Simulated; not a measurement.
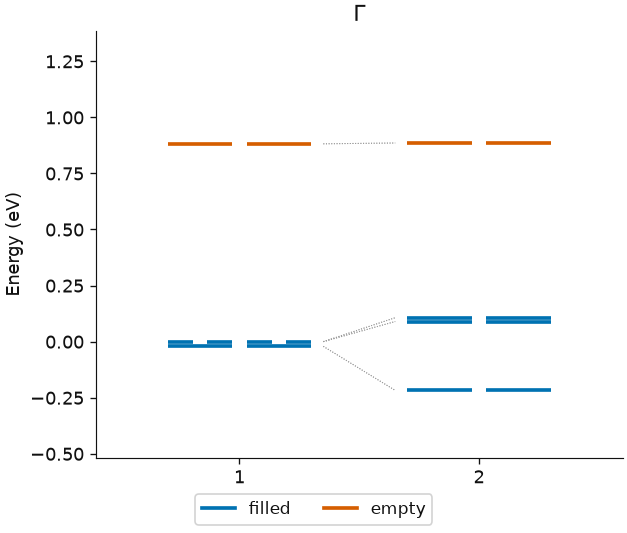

Levels at Γ, each bar one state with spin counted. Zero is the valence top without spin-orbit coupling, and the two sets are aligned on the mean of the six top valence states at Γ.

System: AlGaAs₂, space group R3m (No. 160), 4 atoms in the primitive cell, relaxed with r2SCAN; a = 4.013 Å, c = 19.639 Å (hexagonal axes). Run without spin-orbit coupling: PBE, built-in PAW set, 8×8×8 k mesh, 420 eV cutoff, Fermi-Dirac smearing of 0.02 eV. Run with it: PBE, built-in PAW set, 8×8×8 k mesh, 420 eV cutoff, Fermi-Dirac smearing of 0.02 eV. Neither carries moments.

Question: Which column includes spin-orbit coupling?

Answer: Column 2: it splits levels that are degenerate in column 1.

Question: How does spin-orbit coupling change the valence top at Γ?

Answer: Without it a twofold level lies 0.021 eV above a single one. The coupling mixes them into three pairs, the lower two 0.017 and 0.324 eV under the top one.

Question: What happens to the direct gaps?

Answer: The vertical gap goes from 0.88 to 0.78 eV at Γ.

Question: And the smallest gap over all k points computed?

Answer: It narrows from 0.88 eV (valence top at Γ, conduction bottom at Γ) to 0.78 eV.

LDA, GGA and most meta-GGA functionals understate gaps. The cell comes from a database of computed structures, and whether it is the stable form of this composition wasn't checked.

Run times: of two timed runs behind this (inputs of 4 atoms), the shorter took 4.7 s of wall time and the longer 42 s, on 2 to 4 threads of Arm Neoverse V2. Among them: PBE single point, 4.7 s on 4 threads. Launch command of the longer: `dft run input.yaml --threads 2 --pin off --max-ram 2211MiB --backend cpu --events-out ev --progress --plain --runs-dir out`. The hosts were shared, and the program was a development build.
